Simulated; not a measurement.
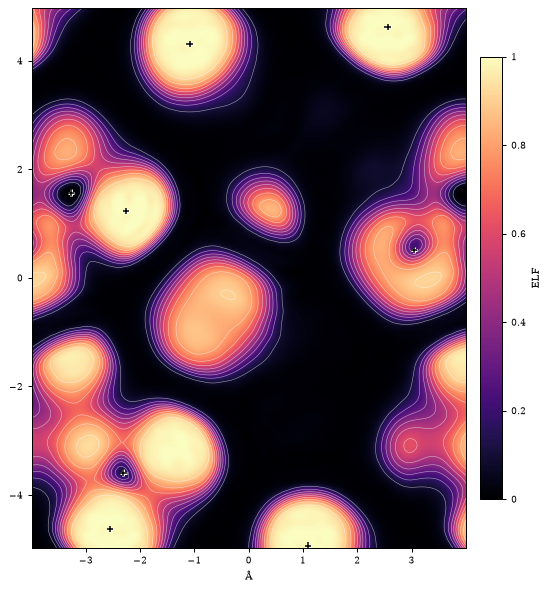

The ELF on a plane through atoms (crosses mark nuclei in the plane).

These are results of an electronic-structure code, DFT PBE+D3(BJ), scalar-relativistic, plane waves, PAW, not measurements.

Candidates:
A. Si, a = 2.64 Å, b = 2.64 Å, c = 4.51 Å, α = 90.00°, β = 90.00°, γ = 120.00°. Space group P6₃/mmc; a cell that goes back to a database of computed crystals (as listed there, or changed since), not necessarily the ambient phase.
B. H₄C₂O, a = 4.63 Å, b = 8.29 Å, c = 7.30 Å, α = 90.00°, β = 118.09°, γ = 90.00°. Space group P2₁/c; changed on purpose from its base cell (volume × 0.97, shape and atoms relaxed).

Which system is this?

Candidate B: H₄C₂O on the (110) plane of the conventional cell, which holds H, C and O. C–H (1.09 Å): the ELF climbs to about 1 towards the hydrogen, as it does in any bond to H; a covalent bond by its length.

Wall time of the runs: PBE+D3(BJ) cell relaxation (2 atoms), 21 s on one thread; PBE+D3(BJ) fixed-volume relaxation (28 atoms), 41 s on 8 threads. They ran on Arm Neoverse V1. Each time covers all that its run computed. The hosts were shared with other jobs. The program was a development build.
